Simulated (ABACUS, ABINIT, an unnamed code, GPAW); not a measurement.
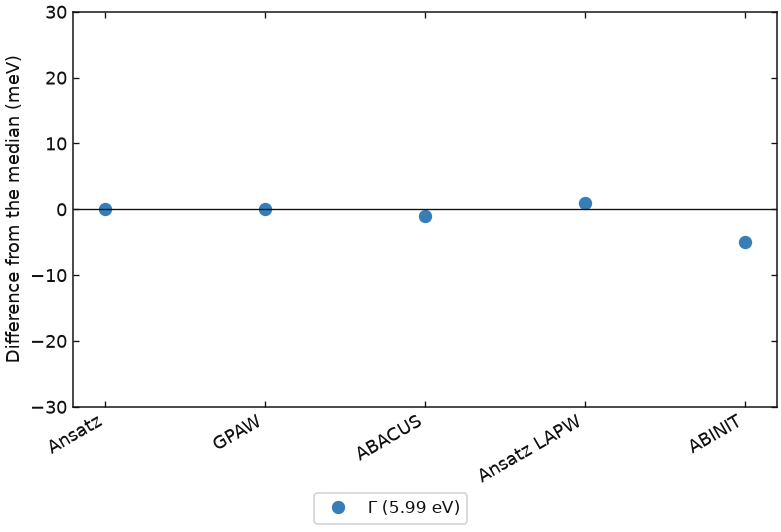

Lowest conduction level at Γ, counted from the valence-band top at Γ, for rocksalt LiCl, space group Fm-3m, 2 atoms in the primitive cell; cubic a = 5.130 Å. Five runs by four programs used LDA (no spin polarisation, no spin-orbit coupling) on the same cell and 7×7×7 k mesh. The plot shows each result less the median of the plane-wave and all-electron runs, which the legend gives.

Question: How well do the programs agree?

Answer: The plane-wave and all-electron programs (unnamed code, ABINIT, unnamed-code LAPW, ABACUS and GPAW) agree within 6 meV at this point; their potentials differ as well, also in the shells treated as valence.

```
    program          kind  valence electrons  Γ (eV)
    unnamed   plane waves                 10   5.986
       GPAW   plane waves                  8   5.986
     ABACUS   plane waves                 10   5.985
unnamed-code LAPW  all-electron                  –   5.987
     ABINIT   plane waves                 10   5.981
```

Settings. Unnamed-code PAW, 420 eV cutoff, fixed occupations (unnamed code). the program's PAW data sets (release 1.2.1) made for this functional, 600 eV cutoff, Fermi-Dirac smearing of 0.05 eV (GPAW). PseudoDojo NC SR 0.4.1 LDA standard, 1007 eV cutoff, Fermi-Dirac smearing of 0.05 eV (ABACUS 3.10.1). all-electron LAPW, Fermi-Dirac smearing of 0.05 eV (unnamed code). JTH PAW LDA v2.0, 680 eV cutoff, Fermi-Dirac smearing of 0.05 eV (ABINIT 10.8.3 (patched build)).

LDA, GGA and most meta-GGA functionals understate gaps. The unnamed code: the PAW data sets were made with another functional.

Wall-clock times: LDA elastic-constant run in the unnamed code (2 atoms), 2.5 s on 2 threads; LDA phonon run in the unnamed code, 8.8 s on one thread. They ran on various Arm Neoverse and Intel Xeon processors. Each time covers all that its run computed. The hosts were shared, and the unnamed code was a development build.
